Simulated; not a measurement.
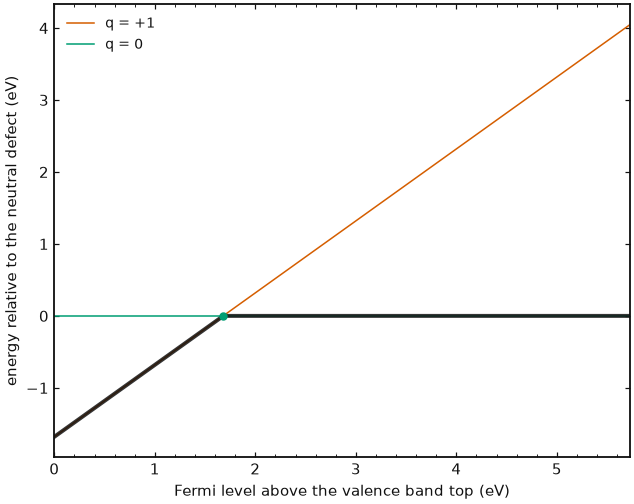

The plot gives the computed energy relative to the neutral defect of each charge state against the Fermi level for Yb on Sr in SrClF. The thick line follows the lowest charge state; the axis spans the host's computed gap.

Structure:
```xyz
6
Lattice="4.0852 0.0000 0.0000 0.0000 4.0852 0.0000 0.0000 0.0000 6.9133" Properties=species:S:1:pos:R:3 pbc="T T T"
Sr    0.0000    2.0426    5.5217
Sr    2.0426    0.0000    1.3916
Cl    2.0426    0.0000    4.4494
Cl    0.0000    2.0426    2.4639
F     2.0426    2.0426    0.0000
F     0.0000    0.0000    0.0000
```

Method: plane-wave DFT with PAW datasets, no spin-orbit coupling: charge states of a defect in a supercell, each relaxed, energies with the Fermi level at the host's valence band top, point-charge and alignment terms added, levels over that top; states with a carrier in a band of the host get no energy and no level, and a charge is named only where none of them lies lower; host gap over the whole zone. Level: PBEsol. Hubbard U_eff: Yb f 6 eV.

host atoms in supercell 24; wave cutoff 420 eV; k mesh 2×2×2; k shift (0, 0, 0) (mesh steps); xc grid 2; gaussian smearing 0.02 eV; start displacement 0.03 Å; electrons started on no chosen atoms; host gap 5.725 eV.

Question: Where do the charge transition levels lie?

Answer: The stable charge changes at 1.68 eV (+1/0) above the valence band top.

Question: Which charge is stable in p-type, intrinsic and n-type conditions?

Answer: Of the charges run, the lowest is +1 at the valence band top, 0 at mid-gap and 0 at the conduction band bottom, 5.72 eV higher.

Caveats: open f or d shells may hold a state above the lowest; potential alignment in doubt; random start near the defect, other minima possible; small supercell.

The computed values:

| charge | energy over neutral with the Fermi level at the valence band top (eV) |
| --- | --- |
| +1 | −1.68 |
| 0 | 0.00 |
